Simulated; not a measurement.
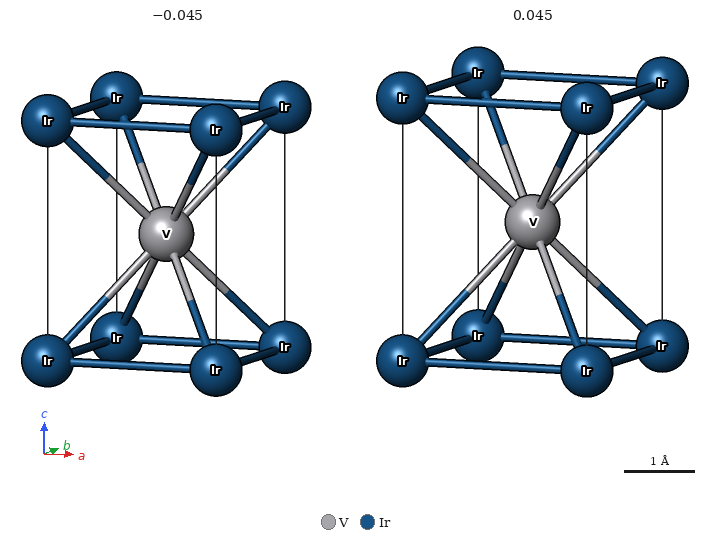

A crystal of VIr (set up in P4/mmm), under equal strain along all axes (cell held, atoms fixed by symmetry), with energies (extrapolated to zero smearing) counted from the relaxed crystal, which is the row at zero. The picture shows the first and the last member. The picture is a ball-and-stick view of the cell of the calculation, seen slightly off an axis.

Computed with an electronic-structure code: DFT PBE, scalar-relativistic, plane waves, PAW. Set-up: plane-wave cutoff 420 eV; k-point mesh 16 × 16 × 12; occupations gaussian; smearing width 0.1 eV; no spin polarisation.

```csv
strain,energy (meV/atom),a (Å),c (Å)
−0.045,255.08,2.628,3.502
−0.03,107.23,2.670,3.557
−0.015,25.33,2.711,3.612
0.0,0.00,2.752,3.667
0.015,22.93,2.794,3.722
0.03,?,?,?
0.045,185.07,2.876,3.832
```

Question: Estimate the missing row from the others, and compare with the calculation.

Answer: A parabola through three neighbouring rows (0.0, 0.015, 0.045) gives, with Lagrange weights, (−0.3333)(0.00) + (1.0000)(22.93) + (0.3333)(185.07) = 84.61 meV/atom. The calculation gives 86.77 meV/atom (a = 2.835 Å, c = 3.777 Å). The estimate is 2.16 meV/atom too low. From the first member to the last: Ir–Ir 2.628 → 2.876 Å, V–V 2.628 → 2.876 Å, Ir–V 2.554 → 2.794 Å.

The whole series:

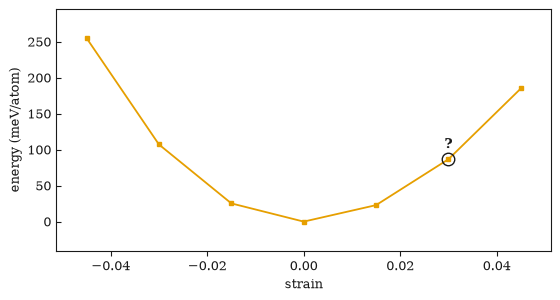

Time and hardware: 7 of the runs behind this (PBE single point; inputs of 2 atoms) took 3.6 to 8.6 s of wall time each (median 4.2 s), on one thread (processor not recorded). Launch command of the longest: `dft run input.yaml --threads 1 --pin off --max-ram 1331MiB --backend cpu --events-out ev --progress --plain --runs-dir out`. The program was a development build.
